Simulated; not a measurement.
Te₂Mo: several calculations on one system

**1. Relaxation**

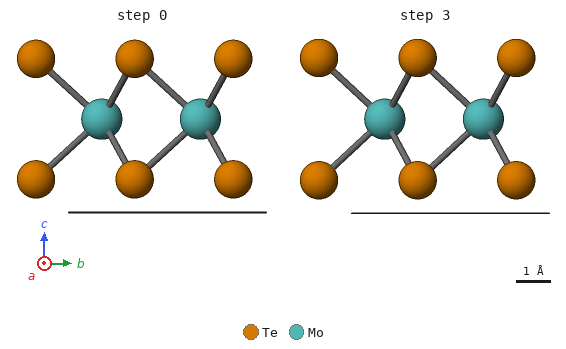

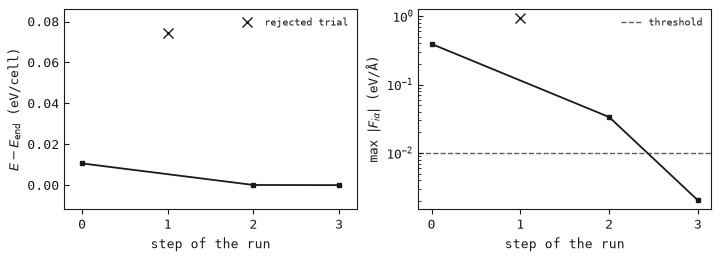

First and last geometry of a relaxation of a slab of composition Te$_{2}$Mo, with the history of the run. The picture is a ball-and-stick view of the 2 × 2 repeat of the cell, outlined in the plane, without the vacuum, seen along the a axis.

Case: biaxial strain -0.020, atoms relaxed.

The calculation used an electronic-structure code, DFT PBE+D3(BJ), scalar-relativistic, plane waves, PAW. Set-up: plane-wave cutoff 420 eV; k-point mesh 12 × 12 × 1; occupations gaussian; smearing width 0.02 eV; no spin polarisation; atoms relaxed in a fixed cell; force threshold 0.01 eV/Å; at most 40 steps.

### What do the curves and the structures tell?

It converged. The largest moves, 0.027 Å, are those of Te atoms. Mo stays in place. The cell doesn't change. Near-neighbour distances that change, for instance: Mo–Te 2.689 → 2.708 Å. After 2 accepted moves (3 points after the start) the energy has fallen by 10.6 meV per cell of the calculation. The largest force component goes from 0.39 to 0.002 eV/Å. The line search rejected the trial step at point 1 of the run, counted from 0.

**2. Relaxation**

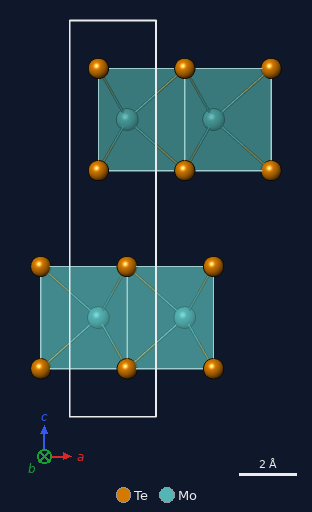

Solid Te2Mo (set up in P6_3/mmc), before the relaxation. Style: polyhedral. Shown: the cell of the calculation, repeated 2 × 1 × 1 with one cell outlined, along the b axis.

All numbers below come from an electronic-structure code, DFT PBE+D3(BJ), scalar-relativistic, plane waves, PAW.

Input file:
```yaml
crystal:
  lattice:
    - [3.5181997508, 0.0, 0.0]
    - [-1.7590998754, 3.0468503597, 0.0]
    - [0.0, 0.0, 13.9736]
  atoms:
    - { symbol: Te, position: [0.3333333333, 0.6666666667, 0.621] }
    - { symbol: Te, position: [0.6666666667, 0.3333333333, 0.121] }
    - { symbol: Te, position: [0.3333333333, 0.6666666667, 0.879] }
    - { symbol: Te, position: [0.6666666667, 0.3333333333, 0.379] }
    - { symbol: Mo, position: [0.3333333333, 0.6666666667, 0.25] }
    - { symbol: Mo, position: [0.6666666667, 0.3333333333, 0.75] }
basis:
  ecutwfc: 420
kpoints:
  mp_grid: { grid: [12, 12, 2] }
hamiltonian:
  xc: pbe
  dispersion: d3bj
scf:
  occupations: { method: gaussian, width: 0.02 }
output:
  forces: true
  stress: true
  eigenvalues: true
  write_density: true
  write_potential: true
  elf: true
  volumetric_format: npy
relax:
  adjacent_minimum: "off"
  f_tol: 0.005
  max_steps: 80
  cell: { stress_tol: 0.05 }
```

Command:
```bash
dft run input.yaml --threads 2 --pin off --max-ram 5120MiB --backend cpu --events-out ev --progress --plain --runs-dir out
```

**Where does the relaxation end?**

Over 3 accepted moves (5 points after the start) the energy falls by 23.0 meV per cell of the calculation. Largest force component: 0.17 eV/Å at the start, 0.0048 eV/Å at the end. Pressure: −0.53 GPa at the start and −0.01 GPa at the end. The line search rejected the trial step at point 1 of the run, counted from 0. The SCF was repeated once at an unchanged geometry on a basis and grid sized afresh for the cell, which shifted the energy by 1.0 meV per cell of the calculation at most. The largest moves relative to the cell, 0.050 Å, are those of Te1, Te2, Te3 and Te4. Te2 goes along −c. Mo stays in place. The drawn cell changes as follows: a = b 3.518 → 3.496 Å (−0.6 %), c 13.974 → 13.701 Å (−2.0 %); the volume changes by −3.2 %.

The end point in the same view:

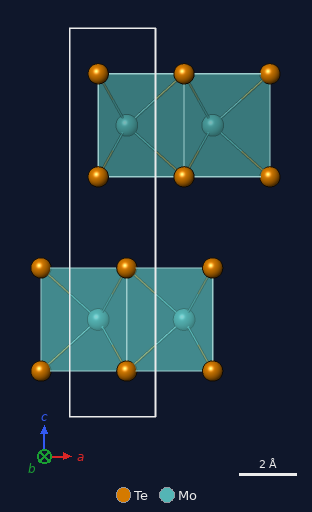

**3. A change**

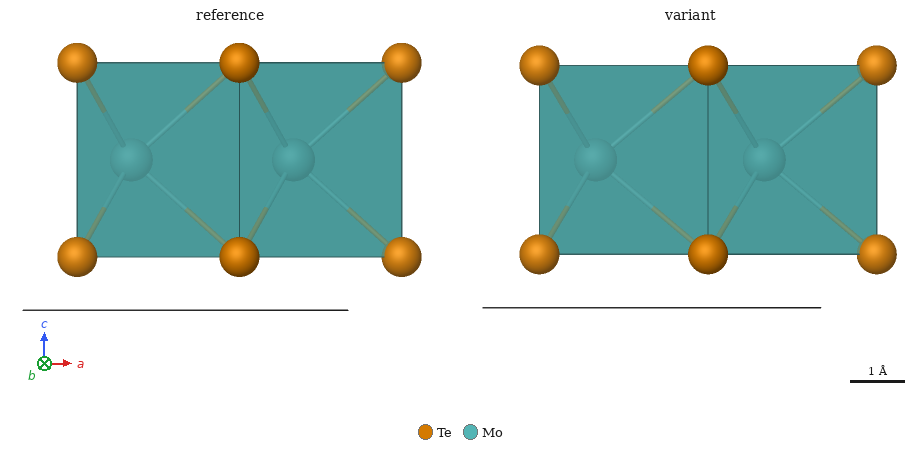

Left: a slab of composition Te2Mo (cut from the P6_3/mmc phase). Right: the same structure after one change, at the same scale. A polyhedral model of the 2 × 2 repeat of the cell, outlined in the plane, without the vacuum, seen along the b axis.

All numbers below come from an electronic-structure code, DFT PBE+D3(BJ), scalar-relativistic, plane waves, PAW. (plane-wave cutoff 420 eV; k-point mesh 12 × 12 × 1; occupations gaussian; smearing width 0.02 eV; no spin polarisation)

### What distinguishes the right structure from the left one?

The sheet is strained in its plane (biaxially) by +4.0 %. The atoms are relaxed.

### What does the change do?

In the plane the drawn cell goes a 7.008 → 7.288 Å (+4.0 %), b 7.008 → 7.288 Å (+4.0 %). The largest moves relative to the cell and the layer's centre, 0.050 Å, are those of Te atoms. Mo stays in place. Among the bonded contacts that change: Mo–Te 2.719 → 2.747 Å. The space group stays P-6m2 (No. 187). The energy rises by 35.2 meV per atom.

Wall time of the runs, where recorded: PBE+D3(BJ) cell relaxation (2 runs, 3 to 6 atoms), 55 to 60 s each; PBE+D3(BJ) relaxation (2 runs, 3 atoms), 71 to 89 s each. They ran on 2 threads of various Arm Neoverse and Intel Xeon processors. This isn't a like-for-like benchmark. The hosts were shared, and the program was a development build.
